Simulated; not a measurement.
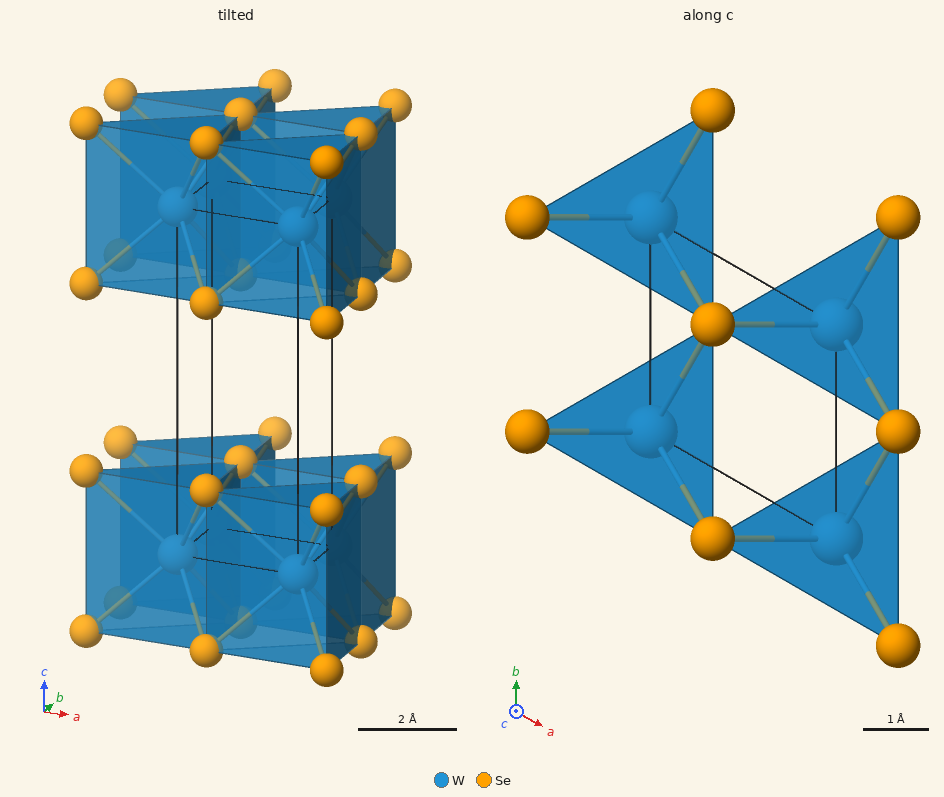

View slightly off an axis and along the c axis, drawn as a polyhedral model. The frame is the conventional unit cell; atoms at its boundary are shown with their periodic copies. Some atoms of the next cells are drawn as well.

WSe$_{2}$, space group P-6m2 (No. 187), a = 3.310 Å, b = 3.310 Å, c = 7.213 Å, α = 90.00°, β = 90.00°, γ = 120.00°. It goes back to a structure listed in the Materials Project. The cell was then strained or its atoms displaced on purpose. It went into a calculation with the program.

This one geometry was computed with an electronic-structure code (DFT, plane waves, PAW) at three levels of theory: PBE, HSE06 and r2SCAN.

Which level gives the highest pressure at this volume, and what does that say about its equilibrium volume?

Highest: PBE (2.4 GPa), which points to the largest equilibrium volume. Lowest, with the smallest volume: HSE06 (-1.5 GPa). Levels within 0.5 GPa of each other can't be told apart.

How does the band gap change with the level of theory?

PBE: a gap of 1.37 eV, indirect; r2SCAN: a gap of 1.49 eV, indirect; HSE06: a gap of 1.89 eV, indirect.

Collect the results in a table.

| level | cutoff (eV) | k-mesh of the run's cell | gap (eV) | pressure (GPa) |
| --- | --- | --- | --- | --- |
| PBE | 420 | 12×12×4 | 1.37 | 2.4 |
| HSE06 | 420 | 6×6×4 | 1.89 | -1.5 |
| r2SCAN | 500 | 12×12×4 | 1.49 | 0.5 |

Gaps are taken on the k-mesh, the band path or extra points of each run.

Wall times with 3 atoms in the input: PBE single point, 6.2 s; r2SCAN single point, 14 s; HSE06 single point, 2.1 min. They ran on 4 threads of Arm Neoverse N1. Launch command: `dft run input.yaml --threads 4 --pin off --max-ram 5529MiB --backend cpu --events-out ev --progress --plain --runs-dir out`. The times give a sense of scale, and aren't a controlled comparison. The hosts were shared, so the times are rough. The program was a development build.
